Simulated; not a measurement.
**NbN: geometry relaxation**

NbN (2 atoms in the cell), computed with DFT PBEsol, scalar-relativistic, plane waves, PAW, no spin polarisation.

The structure derives from an entry of the Crystallography Open Database.

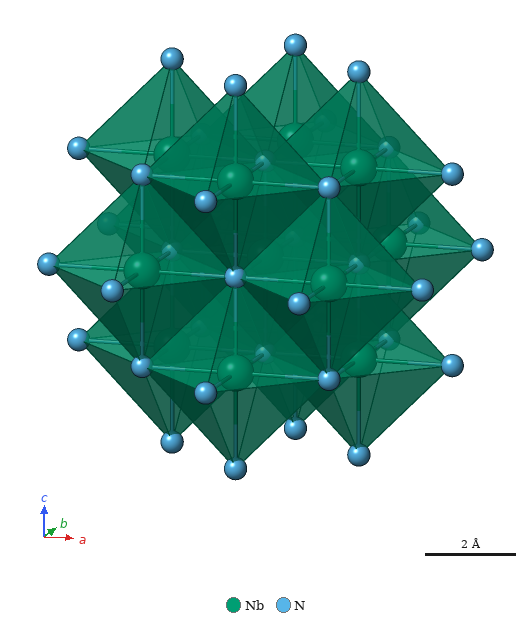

Figure 1. The input geometry (polyhedral view of the cell 4 times as large as that of the calculation, set on its symmetry axes, seen slightly off an axis; polyhedra are completed across the faces of the cell). An atom can appear more than once, as a periodic image.

## Results in brief

| quantity | value |
| --- | --- |
| outcome | converged |
| space group (tolerance 0.01 Å) | Fm-3m (225) |
| electrons treated | 18 |
| free energy | −4876.2503 eV |
| Fermi energy | 20.672 eV |
| gap on the k-point mesh | none (metallic) |
| pressure | −0.03 GPa |
| final volume | 21.01 Å³ |
| largest force (length of the vector) at the end | under 0.001 eV/Å |
| final cell | a = 3.097 Å, b = 3.097 Å, c = 3.097 Å, α = 60.00°, β = 60.00°, γ = 60.00° |
| hardware | 4 threads of AMD EPYC (Zen 5), 32 GiB of memory available, shared host |
| wall time | 1.4 s (CPU time 4.8 s) |
| peak memory | 0.43 GiB |

## The input
```yaml
crystal:
  lattice:
    - [0.0, 2.1945, 2.1945]
    - [2.1945, 0.0, 2.1945]
    - [2.1945, 2.1945, 0.0]
  atoms:
    - { symbol: Nb, position: [0.5, 0.5, 0.5] }
    - { symbol: "N", position: [0.0, 0.0, 0.0] }
basis:
  ecutwfc: 420
kpoints:
  mp_grid: { grid: [16, 16, 16] }
hamiltonian:
  xc: pbesol
scf:
  occupations: { method: gaussian, width: 0.1 }
output:
  forces: true
  stress: true
  eigenvalues: true
  write_density: true
  write_potential: true
  elf: true
  volumetric_format: npy
relax:
  adjacent_minimum: "off"
  f_tol: 0.005
  max_steps: 80
  cell: { stress_tol: 0.05 }
```

Run as:
```bash
dft run input.yaml --threads 4 --pin off --max-ram 10240MiB --backend cpu --events-out ev --progress --plain --runs-dir out
```

## The program's output
```
Engine: dft, x86_64-unknown-linux-gnu
Pseudopotentials: kind: paw
Pseudopotential: Nb, paw, valence charge 13, recommended cutoff 420 eV (normal), Nb.paw
Pseudopotential: N, paw, valence charge 5, recommended cutoff 420 eV (normal), N.paw
Functional definition: PBEsol
  exchange = pbesol_x
  correlation = pbesol_c
Crystal: 2 atoms, lattice volume = 21.137 Å³
Basis set: ecut = 420 eV, 411 PW (Γ), exchange–correlation on 48×48×48 points (8 copies of the dense FFT grid, shifted against one another)
Bands: 13, of which v1, the nominal top of the filled ones, is band 9 counted from 1 (8 counted from 0)
Symmetry: 48 space group operations
Space group: Fm-3m (ITA 225), of the structure as read, at distance tolerance 2.8e-5 Å
k-points: 145 of 4096
Non-local potential: Nb, projectors of the file, l = 0: 3, l = 1: 2, l = 2: 2, l = 3: 1
Non-local potential: N, projectors of the file, l = 0: 2, l = 1: 2, l = 2: 1
PAW form: soft (Blöchl's): semilocal exchange-correlation on the pseudo side does not see the compensation charge
PAW frozen core: Nb, regenerated for the run's functional, and the local potential with it (the file was generated under x = pbe(κ = 0.804, μ = 0.2195149727645171), c = pbe(β = 0.06672455060314922))
PAW frozen core: N, regenerated for the run's functional, and the local potential with it (the file was generated under x = pbe(κ = 0.804, μ = 0.2195149727645171), c = pbe(β = 0.06672455060314922))
PAW one-centre angular grid: Nb, 590 points (default); XC on 64 Gauss nodes
PAW one-centre angular grid: N, 110 points (default); XC on 64 Gauss nodes
Initial density: superposition of atomic densities (neutral atoms: chi_scale 0, normalization atom), corrected by the library's trained network
Initial wavefunctions: pseudopotential atomic-orbital guess
Functional: x = pbesol(κ = 0.804, μ = 0.12345679012345678), c = pbesol(β = 0.046)
SCF iter   1: F=—  HF=-4876.256611 eV  |F-HF|=—  |Δ(HF+E_count)|=         —  Δρ=1.16e-2  dr2=2.72e-2  ethr=1.77e-3  ⟨swp⟩=5.1  Hψ=21886  notcnv=0  defer=16
automatic band count: the SCF goes on with 17 bands, as 13 were too few: the levels above may hold too much charge
preconditioner: auto → none  [metal: Δε(μ)=0.016 eV  Ē_g=14.985 eV  σ=0.100 eV  W_gap=0.09  n_scr=8 (ndim 8)  ℏωp=25.5 eV  f_vac=0.000  D(μ)=1.28/eV (n_scr^D=14)  sad-step TF]
SCF iter   2: F=—  HF=-4876.252489 eV  |F-HF|=—  |Δ(HF+E_count)|=   4.12e-3  Δρ=7.44e-3  dr2=1.23e-2  ethr=1.51e-4  ⟨swp⟩=1.0  Hψ=3625  notcnv=0  defer=17
SCF iter   3: F=—  HF=-4876.249563 eV  |F-HF|=—  |Δ(HF+E_count)|=   2.93e-3  Δρ=7.80e-4  dr2=7.40e-5  ethr=6.82e-5  ⟨swp⟩=2.1  Hψ=2558  notcnv=0  defer=18
SCF iter   4: F=—  HF=-4876.249537 eV  |F-HF|=—  |Δ(HF+E_count)|=   2.53e-5  Δρ=1.25e-4  dr2=2.84e-6  ethr=4.11e-7  ⟨swp⟩=2.2  Hψ=3333  notcnv=0  defer=18
iter 5 did not close the SCF: its close was put off for the readings that it lacked (scf_convergence_deferred on its scf_iter line)
SCF iter   5: F=-4876.249537 eV  HF=-4876.249537 eV  |F-HF|=1.81e-8  |Δ(HF+E_count)|=   3.81e-7  Δρ=1.38e-5  dr2=2.58e-8  ethr=1.58e-8  ⟨swp⟩=2.2  Hψ=2534  notcnv=0  defer=18
SCF iter   6: F=-4876.249537 eV  HF=-4876.249537 eV  |F-HF|=7.91e-11  |Δ(HF+E_count)|=   6.14e-9  Δρ=1.14e-6  dr2=5.07e-11  ethr=1.43e-10  ⟨swp⟩=8.2  Hψ=14207  notcnv=0
SCF 1 converged in 6 iterations: F = -4876.249537 eV  dr2 = 5.07e-11
  greatest PAW one-centre occupation: 0.998 electrons in one spin orbital (limit 2), on the Nb atom at site 0 (counted from 0), in its partial waves of l = 0
relax step   1: F+E_penalty+E_count = -4876.24953703 eV  Δ(F+E_penalty+E_count) = +0.000e0 eV  max|allowed force component| = 1.561e-29 eV/Å  Δτ_max = 0.0000 Å  P = -1.945 GPa  Ω = 21.137 Å³  (6 SCF iters, dr2 threshold 1.00e-7 eV, accepted)
Crystal: 2 atoms, lattice volume = 20.972 Å³
Bands: 17, of which v1, the nominal top of the filled ones, is band 9 counted from 1 (8 counted from 0)
Initial density: handed on by an earlier stage of this run
Initial wavefunctions: those handed on with the density
iter 1 solved again at ethr=3.84e-6 eV; its pass at ethr=3.10e-3 eV (dr2=6.91e-4 eV) is discarded
SCF iter   1: F=—  HF=-4876.250805 eV  |F-HF|=—  |Δ(HF+E_count)|=         —  Δρ=1.73e-3  dr2=6.67e-4  ethr=3.84e-6  ⟨swp⟩=1.6  Hψ=12474  notcnv=0
preconditioner: auto → none  [metal: Δε(μ)=0.013 eV  Ē_g=15.122 eV  σ=0.100 eV  W_gap=0.07  n_scr=8 (ndim 8)  ℏωp=25.6 eV  f_vac=0.000  D(μ)=1.23/eV (n_scr^D=14)]
SCF iter   2: F=—  HF=-4876.250682 eV  |F-HF|=—  |Δ(HF+E_count)|=   1.23e-4  Δρ=7.37e-4  dr2=1.37e-4  ethr=3.71e-6  ⟨swp⟩=1.0  Hψ=2465  notcnv=0
SCF iter   3: F=—  HF=-4876.250651 eV  |F-HF|=—  |Δ(HF+E_count)|=   3.04e-5  Δρ=8.21e-5  dr2=9.03e-7  ethr=7.60e-7  ⟨swp⟩=1.1  Hψ=2537  notcnv=0
iter 4 did not close the SCF: its close was put off for the readings that it lacked (scf_convergence_deferred on its scf_iter line)
SCF iter   4: F=-4876.250651 eV  HF=-4876.250651 eV  |F-HF|=8.83e-9  |Δ(HF+E_count)|=   4.19e-8  Δρ=1.35e-5  dr2=2.30e-8  ethr=5.02e-9  ⟨swp⟩=2.4  Hψ=3261  notcnv=0
iter 5 did not close the SCF: its close was put off for the readings that it lacked (scf_convergence_deferred on its scf_iter line)
SCF iter   5: F=-4876.250651 eV  HF=-4876.250651 eV  |F-HF|=7.28e-11  |Δ(HF+E_count)|=  7.97e-10  Δρ=1.34e-6  dr2=6.85e-11  ethr=1.28e-10  ⟨swp⟩=2.5  Hψ=3783  notcnv=0
SCF iter   6: F=-4876.250651 eV  HF=-4876.250651 eV  |F-HF|=0.00e0  |Δ(HF+E_count)|=  8.19e-11  Δρ=8.34e-8  dr2=6.63e-13  ethr=1.00e-12  ⟨swp⟩=4.0  Hψ=8911  notcnv=0
SCF 2 converged in 6 iterations: F = -4876.250651 eV  dr2 = 6.63e-13
relax step   2: F+E_penalty+E_count = -4876.25065114 eV  Δ(F+E_penalty+E_count) = -1.114e-3 eV  max|allowed force component| = 8.710e-31 eV/Å  Δτ_max = 0.0000 Å  P = +0.672 GPa  Ω = 20.972 Å³  energy of the carried Pulay correction = +4.509e-4 eV  (6 SCF iters, dr2 threshold 2.00e-7 eV, accepted)
Crystal: 2 atoms, lattice volume = 21.014 Å³
iter 1 solved again at ethr=2.57e-7 eV; its pass at ethr=3.10e-3 eV (dr2=4.63e-5 eV) is discarded
SCF iter   1: F=—  HF=-4876.250634 eV  |F-HF|=—  |Δ(HF+E_count)|=         —  Δρ=4.48e-4  dr2=4.46e-5  ethr=2.57e-7  ⟨swp⟩=1.0  Hψ=11860  notcnv=0
preconditioner: auto → none  [metal: Δε(μ)=0.011 eV  Ē_g=15.092 eV  σ=0.100 eV  W_gap=0.06  n_scr=8 (ndim 8)  ℏωp=25.6 eV  f_vac=0.000  D(μ)=1.24/eV (n_scr^D=14)]
SCF iter   2: F=—  HF=-4876.250625 eV  |F-HF|=—  |Δ(HF+E_count)|=   9.12e-6  Δρ=1.91e-4  dr2=9.18e-6  ethr=2.48e-7  ⟨swp⟩=1.0  Hψ=2465  notcnv=0
iter 3 did not close the SCF: its close was put off for the readings that it lacked (scf_convergence_deferred on its scf_iter line)
SCF iter   3: F=-4876.250623 eV  HF=-4876.250623 eV  |F-HF|=2.93e-8  |Δ(HF+E_count)|=   1.98e-6  Δρ=2.13e-5  dr2=6.17e-8  ethr=5.10e-8  ⟨swp⟩=1.1  Hψ=2524  notcnv=0
iter 4 did not close the SCF: its close was put off for the readings that it lacked (scf_convergence_deferred on its scf_iter line)
SCF iter   4: F=-4876.250623 eV  HF=-4876.250623 eV  |F-HF|=5.89e-10  |Δ(HF+E_count)|=   3.18e-9  Δρ=3.48e-6  dr2=1.54e-9  ethr=3.43e-10  ⟨swp⟩=2.4  Hψ=3202  notcnv=0
iter 5 did not close the SCF: its close was put off for the readings that it lacked (scf_convergence_deferred on its scf_iter line)
SCF iter   5: F=-4876.250623 eV  HF=-4876.250623 eV  |F-HF|=5.46e-12  |Δ(HF+E_count)|=  7.19e-11  Δρ=3.44e-7  dr2=4.52e-12  ethr=8.56e-12  ⟨swp⟩=2.6  Hψ=3789  notcnv=0
SCF iter   6: F=-4876.250623 eV  HF=-4876.250623 eV  |F-HF|=0.00e0  |Δ(HF+E_count)|=  5.46e-12  Δρ=2.14e-8  dr2=4.19e-14  ethr=1.00e-12  ⟨swp⟩=3.2  Hψ=8200  notcnv=0
SCF 3 converged in 6 iterations: F = -4876.250623 eV  dr2 = 4.19e-14
relax step   3: F+E_penalty+E_count = -4876.25062289 eV  Δ(F+E_penalty+E_count) = +2.824e-5 eV  max|allowed force component| = 4.898e-30 eV/Å  Δτ_max = 0.0000 Å  P = -0.006 GPa  Ω = 21.014 Å³  energy of the carried Pulay correction = +3.354e-4 eV  (6 SCF iters, dr2 threshold 2.00e-7 eV, accepted)
Initial wavefunctions: pseudopotential atomic-orbital guess (no wavefunctions were taken with the density)
iter 1 solved again at ethr=5.02e-8 eV; its pass at ethr=3.10e-3 eV (dr2=9.04e-6 eV) is discarded
SCF iter   1: F=—  HF=-4876.250346 eV  |F-HF|=—  |Δ(HF+E_count)|=         —  Δρ=2.71e-5  dr2=2.67e-8  ethr=5.02e-8  ⟨swp⟩=3.0  Hψ=17914  notcnv=0
preconditioner: auto → none  [metal: Δε(μ)=0.010 eV  Ē_g=15.094 eV  σ=0.100 eV  W_gap=0.06  n_scr=8 (ndim 8)  ℏωp=25.6 eV  f_vac=0.000  D(μ)=1.24/eV (n_scr^D=14)]
SCF iter   2: F=—  HF=-4876.250346 eV  |F-HF|=—  |Δ(HF+E_count)|=   2.06e-7  Δρ=1.25e-5  dr2=4.14e-9  ethr=1.48e-10  ⟨swp⟩=2.2  Hψ=3435  notcnv=0
SCF iter   3: F=—  HF=-4876.250346 eV  |F-HF|=—  |Δ(HF+E_count)|=   6.14e-9  Δρ=1.37e-6  dr2=5.55e-11  ethr=2.30e-11  ⟨swp⟩=2.0  Hψ=3079  notcnv=0
iter 4 did not close the SCF: its close was put off for the readings that it lacked (scf_convergence_deferred on its scf_iter line)
SCF iter   4: F=-4876.250346 eV  HF=-4876.250346 eV  |F-HF|=9.09e-13  |Δ(HF+E_count)|=  9.64e-11  Δρ=1.25e-7  dr2=1.93e-12  ethr=1.00e-12  ⟨swp⟩=1.1  Hψ=2594  notcnv=0
iter 5 did not close the SCF: its close was put off for the readings that it lacked (scf_convergence_deferred on its scf_iter line)
SCF iter   5: F=-4876.250346 eV  HF=-4876.250346 eV  |F-HF|=9.09e-13  |Δ(HF+E_count)|=  2.73e-12  Δρ=2.37e-8  dr2=5.18e-14  ethr=1.00e-12  ⟨swp⟩=1.0  Hψ=2465  notcnv=0
iter 6 did not close the SCF: its close was put off for the readings that it lacked (scf_convergence_deferred on its scf_iter line)
SCF iter   6: F=-4876.250346 eV  HF=-4876.250346 eV  |F-HF|=0.00e0  |Δ(HF+E_count)|=  9.09e-13  Δρ=3.28e-9  dr2=2.53e-15  ethr=1.00e-12  ⟨swp⟩=1.0  Hψ=2465  notcnv=0
iter 7 did not close the SCF: its close was put off for the readings that it lacked (scf_convergence_deferred on its scf_iter line)
SCF iter   7: F=-4876.250346 eV  HF=-4876.250346 eV  |F-HF|=0.00e0  |Δ(HF+E_count)|=  9.09e-13  Δρ=8.18e-10  dr2=1.06e-16  ethr=1.00e-12  ⟨swp⟩=1.0  Hψ=2465  notcnv=0
SCF iter   8: F=-4876.250346 eV  HF=-4876.250346 eV  |F-HF|=9.09e-13  |Δ(HF+E_count)|=  9.09e-13  Δρ=1.13e-10  dr2=2.94e-18  ethr=1.00e-12  ⟨swp⟩=1.2  Hψ=5577  notcnv=0
SCF 4 converged in 8 iterations: F = -4876.250346 eV  dr2 = 2.94e-18
relax step   4: F+E_penalty+E_count = -4876.25034595 eV  Δ(F+E_penalty+E_count) = +2.769e-4 eV  max|allowed force component| = 1.113e-29 eV/Å  Δτ_max = 0.0000 Å  P = -0.030 GPa  Ω = 21.014 Å³  stress off target by 3.03e-2 GPa  SCF on the basis re-selected at this cell (its energy is not comparable with the rows above)  (8 SCF iters)
```

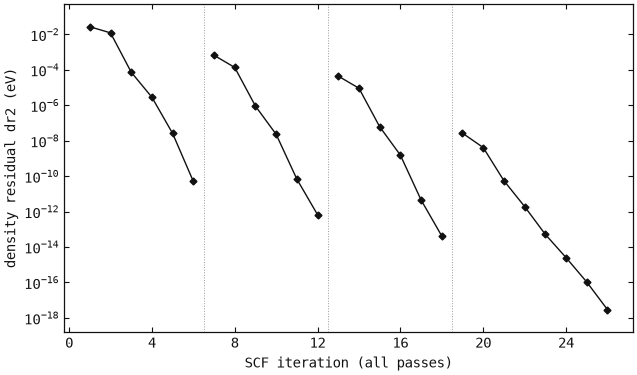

Figure 2. Convergence of the self-consistent field: density residual dr2 against the SCF iteration. The dotted lines part the SCF passes of the relaxation: geometry steps, rejected trials and re-solves on a re-selected basis. The passes take 6, 6, 6 and 8 iterations.

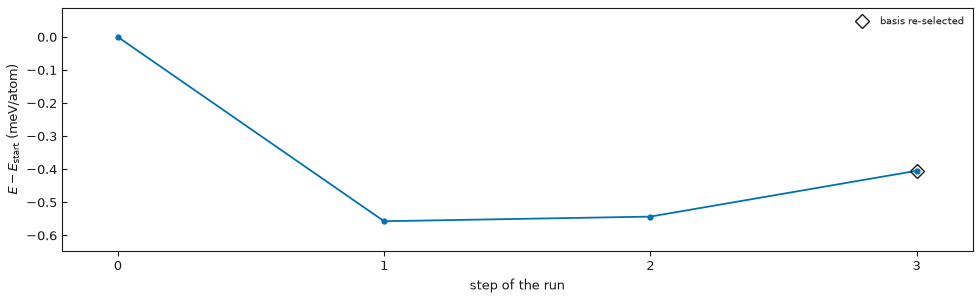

Figure 3. Progress of the relaxation, step by step (the first geometry is step 0 here and step 1 in the log). After 2 geometry steps the energy has fallen by 0.5 meV per atom. All forces vanish by symmetry, so only the cell relaxes. The pressure goes from −1.94 to −0.03 GPa. The atoms keep their places relative to the cell (all moves are under 0.005 Å). The volume changes by −0.6 %, with a = b = c 4.389 → 4.380 Å (−0.2 %). Distances before and after: Nb1–N2 2.195 → 2.190 Å. The space group stays Fm-3m (No. 225). A last SCF at the same geometry on a re-selected plane-wave basis shifts the energy by +0.1 meV per atom. (Atoms are counted from 1 in the order of the input.)

```
basis re-selected at this cell: Δ(F+E_penalty+E_count) = +2.769e-4 eV, ΔP = -0.024 GPa vs the last step (what re-selecting the basis moved, of the pressure what is left beyond the Pulay correction that the steps carried, after the strain that the cell walked since its last selection, with what the two solves' SCF thresholds leave and, on support functions, any second-order correction that the steps lacked; it is no measure of the basis error at this ecutwfc). This SCF's stress stands 3.03e-2 GPa from its target on what of the cell is left free (relax.cell.stress_tol is 5.00e-2 GPa) and its largest allowed force component is 1.11e-29 eV/Å (relax.f_tol is 5.00e-3 eV/Å): within both
SCF converged after 8 iterations
Free energy (F): -4876.250346 eV
Harris-Foulkes:  -4876.250346 eV  (|F-HF|=9.09e-13)
Internal energy: -4876.244157 eV  (E = F + TS)
E sigma→0 (E₀):  -4876.247251 eV
Entropy (-TS):   -0.006189 eV (-3.095 meV/atom)
Fermi energy:    20.671745 eV
--- Per-component energies (eV) ---
  E_band       = -8.284040
  E_kinetic    = 528.798803
  E_local      = -716.567406  (includes V_loc(G=0)·N_el)
  E_nonlocal   = 165.566616
  E_hartree    = 215.971201
  E_xc         = -235.788050
  E_vxc        = -290.946300  (∫ρ·V_xc dr)
  E_paw        = -3139.670295  (= ΣΔE_a)
  E_vpaw       = -127.078251  (= ΣTr[D̂ρ^β])
  E_aug_tail   = 0.000096  (compensation charges beyond the density's cutoff)
  E_ewald      = -1694.771931
  E_core_change = 0.216808  (= ΣΔE_core)
  E_smearing   = -0.006189  (= −TS)
  E_closure    = -0.000000  (closes the sum)
  Σ components = -4876.250346   (vs F -4876.250346, Δ=0.00e0)
--- Forces (eV/Å), atoms counted from 1 ---
  atom   1  Nb     0.00000000    -0.00000000     0.00000000
  atom   2  N     -0.00000000     0.00000000     0.00000000
  max |Σ_I F_I| component: 2.40e-29 eV/Å
--- Stress (GPa, compression-positive) ---
       -0.030283      -0.000000      -0.000000
       -0.000000      -0.030283       0.000000
       -0.000000      -0.000000      -0.030283
  P = ⅓ Tr σ = -0.0303 GPa (-0.303 kbar)
--- Band table (eV; the first three rows and the last of 145) ---
  k-point 0: bands = ["-35.5928", "-11.2759", "-11.2759", "-11.2759", "3.0431", "17.3144", "17.3144", "17.3144", "18.6156", "18.6156", "18.6156", "20.5015", "20.5015", "23.9526", "29.9457", "43.5030", "43.5030"]
  k-point 1: bands = ["-35.5874", "-11.3220", "-11.2796", "-11.2796", "3.1320", "16.8263", "16.9371", "16.9371", "18.7689", "18.7689", "18.8847", "20.9185", "20.9185", "24.1884", "30.2100", "42.5562", "43.0008"]
  k-point 2: bands = ["-35.5719", "-11.4515", "-11.2900", "-11.2900", "3.3867", "15.8767", "16.2026", "16.2026", "19.1028", "19.1028", "19.2836", "21.8866", "21.8866", "24.8032", "30.9347", "40.8775", "41.6720"]
  k-point 144: bands = ["-35.4015", "-11.9160", "-11.9160", "-11.6754", "4.4163", "13.9089", "14.6037", "14.6037", "20.5610", "20.5610", "23.5559", "24.2130", "25.3041", "32.4838", "32.5741", "32.5741", "36.7567"]
--- Relaxed structure (3 steps of the walk, 3 accepted, 1 SCFs on fresh bases) ---
  F+E_penalty+E_count = -4876.25034595 eV   max|allowed force component| = 1.113e-29 eV/Å   (the final SCF, on the basis selected at the relaxed cell)
  cell:  # Å, volume = 21.0141 Å³
    - [-1.7579033513489784e-33, 2.1902482605174143, 2.1902482605174143]
    - [2.1902482605174143, -6.878752244409046e-34, 2.1902482605174143]
    - [2.1902482605174143, 2.1902482605174143, -5.350140634540369e-34]
  atoms:
    - { symbol: Nb, position: [0.5, 0.5, 0.5] }
    - { symbol: N, position: [-3.999555473266486e-37, 1.8283682163595532e-36, 1.714095202836919e-36] }
```

## Trajectory as extended XYZ (Å, eV, eV/Å), 4 frames, from step=1 to step=4
```
2
Lattice="0.0000 2.1945 2.1945 2.1945 0.0000 2.1945 2.1945 2.1945 0.0000" Properties=species:S:1:pos:R:3:forces:R:3 step=1 energy=-4876.24954 pressure_GPa=-1.94
Nb    2.1945    2.1945    2.1945    0.0000   0.0000   0.0000
N     0.0000    0.0000    0.0000    0.0000   0.0000   0.0000
2
Lattice="0.0000 2.1888 2.1888 2.1888 0.0000 2.1888 2.1888 2.1888 0.0000" Properties=species:S:1:pos:R:3:forces:R:3 step=2 energy=-4876.25065 pressure_GPa=0.67
Nb    2.1888    2.1888    2.1888    0.0000   0.0000   0.0000
N     0.0000    0.0000    0.0000    0.0000   0.0000   0.0000
2
Lattice="0.0000 2.1902 2.1902 2.1902 0.0000 2.1902 2.1902 2.1902 0.0000" Properties=species:S:1:pos:R:3:forces:R:3 step=3 energy=-4876.25062 pressure_GPa=-0.01
Nb    2.1902    2.1902    2.1902    0.0000   0.0000   0.0000
N     0.0000    0.0000    0.0000    0.0000   0.0000   0.0000
2
Lattice="0.0000 2.1902 2.1902 2.1902 0.0000 2.1902 2.1902 2.1902 0.0000" Properties=species:S:1:pos:R:3:forces:R:3 step=4 energy=-4876.25035 pressure_GPa=-0.03
Nb    2.1902    2.1902    2.1902    0.0000   0.0000   0.0000
N     0.0000    0.0000    0.0000    0.0000   0.0000   0.0000
```

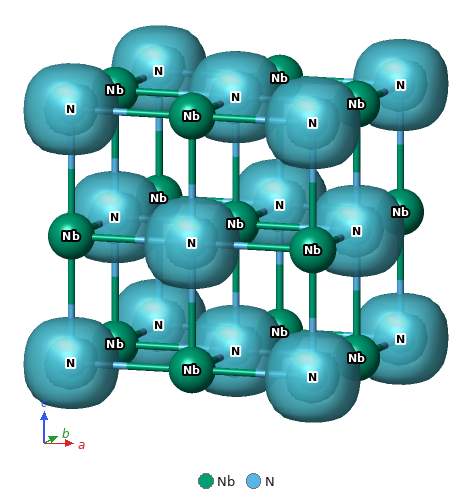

Figure 4. Isosurface of the electron localisation function at 0.7 (cyan), seen slightly off an axis. Only the valence region is drawn (cores and ρ < 0.01 e/Å³ removed). Sticks mark near contacts. The outline is the cell set on symmetry axes. Along the contacts the grid gives the following. Nb–N (2.19 Å): the ELF peaks at about 0.80 in the valence shell of N, 0.6 Å from its nucleus, and drops to about 0.15 between the two atoms; no shared pair; the contact is polar. The plotted fields are those of the smooth pseudo-waves, so they aren't physical inside the PAW spheres.

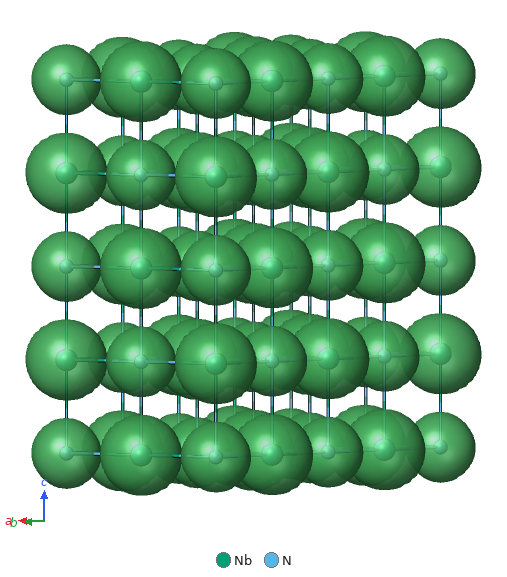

Figure 5. Isosurface of the valence charge density (pseudo) at 0.8 e/Å³ (green), seen at an oblique angle. Sticks mark near contacts. The outline is the cell set on symmetry axes. At this value the density breaks into separate islands; it holds about 70 % of the electrons treated as valence (semicore included). It is pinched off along the Nb–N (2.19 Å) contacts. On the grid the lowest density along these lines, outside the cores, is 0.55 e/Å³ (Nb–N, 2.19 Å).
